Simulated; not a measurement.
# CuSi24C24 (cell with a defect): what the fields show

CuSi24C24 (cell with a defect), 49 atoms, a = 8.00 Å, b = 8.00 Å, c = 8.00 Å, α = 84.05°, β = 84.05°, γ = 84.05°.

The program warned that a starting moment wasn't kept; spin-polarised, but the moments vanished.

All numbers below come from DFT PBE, scalar-relativistic, plane waves, PAW.

The density is the valence pseudo-density of a PAW calculation; it isn't the true density close to the nuclei.

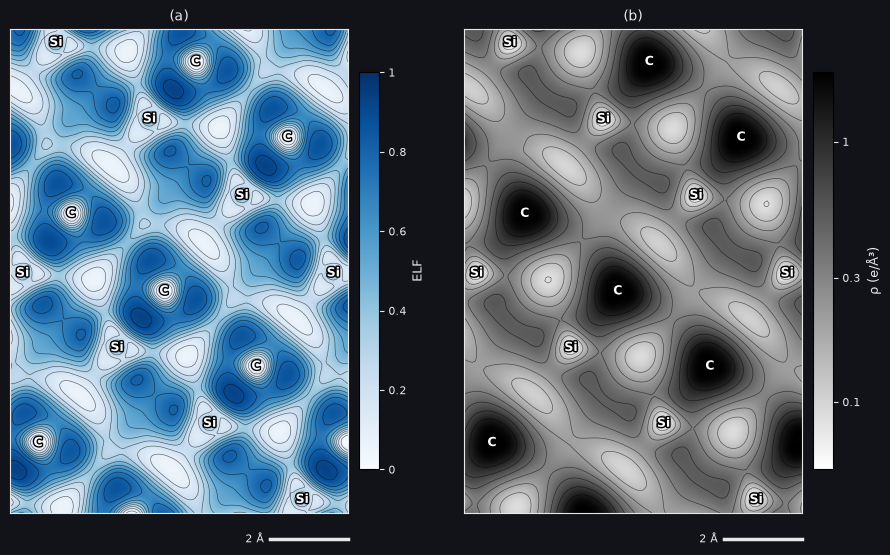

Figure 1. (a) ELF; (b) valence charge density (pseudo) on the (11̄0) plane of the calculation cell.

> Interpret the plot.

- Atoms in the plane: Si and C.
- Atoms just off the plane (Si, 0.8 Å away and C, 0.9 Å away) can leave unmarked features too.
- Si–C (1.89 Å): ρ at the midpoint is about 0.87 e/Å³; the ELF peaks at about 0.95 between the atoms.
- Si–C (1.98 Å): ρ is about 0.76 e/Å³ halfway; the ELF peaks at about 0.90 between the atoms.
- Between the atoms the lowest density in this plane is 0.08 e/Å³.

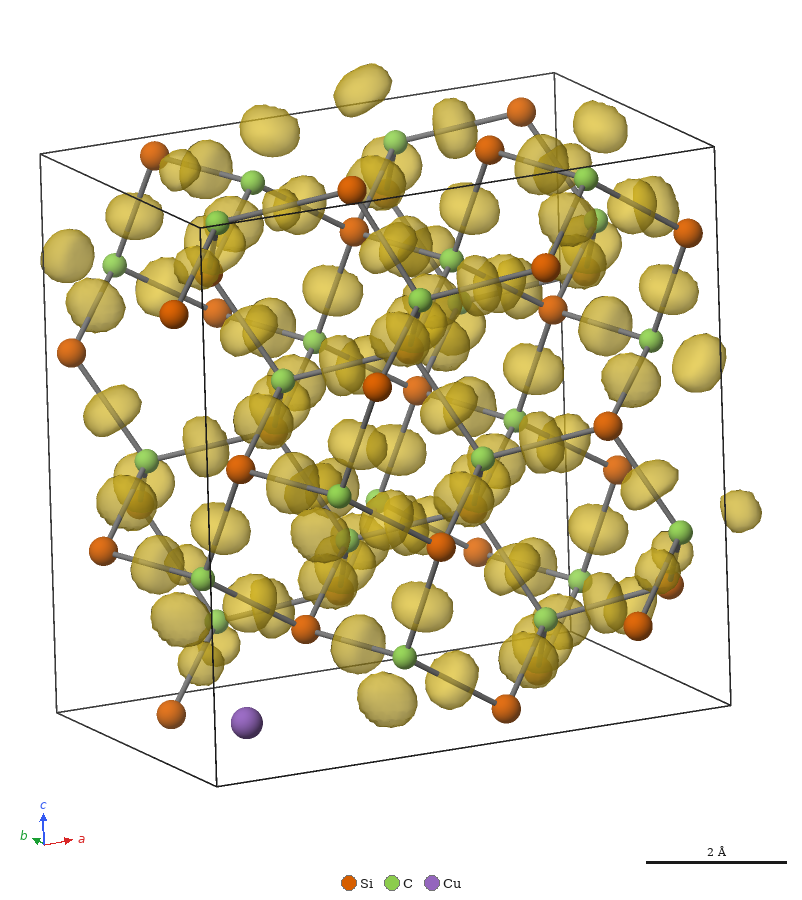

Figure 2. Isosurface of the electron localisation function at 0.85 (yellow), seen slightly off an axis. Only the valence region is drawn (cores and ρ < 0.01 e/Å³ removed). Sticks mark near contacts.

> Where are the electrons localised?

At this value the surface marks out 96 regions between bonded C–Si atoms, counted in one cell of 49 atoms. Any copies at cell faces, edges or corners count once.


Si–C (1.84 Å): the ELF peaks at about 0.90 between the atoms. Cu–C (1.95 Å): the ELF peaks at about 0.65 in the valence shell of C, 0.6 Å from its nucleus, and is about 0.25 at the midpoint.

> Does the calculation give a band gap?

It has no gap at the Fermi level in this calculation.

A run of the PBE relaxation behind this (49 atoms in its input) took 2.7 min (wall time) on 4 threads of Arm Neoverse V1, with a peak memory of 1.7 GiB. The command was `dft run input.yaml --threads 4 --pin off --max-ram 6144MiB --backend cpu --events-out ev --progress --plain --runs-dir out`. The host was shared, so the time is rough. The program was a development build.
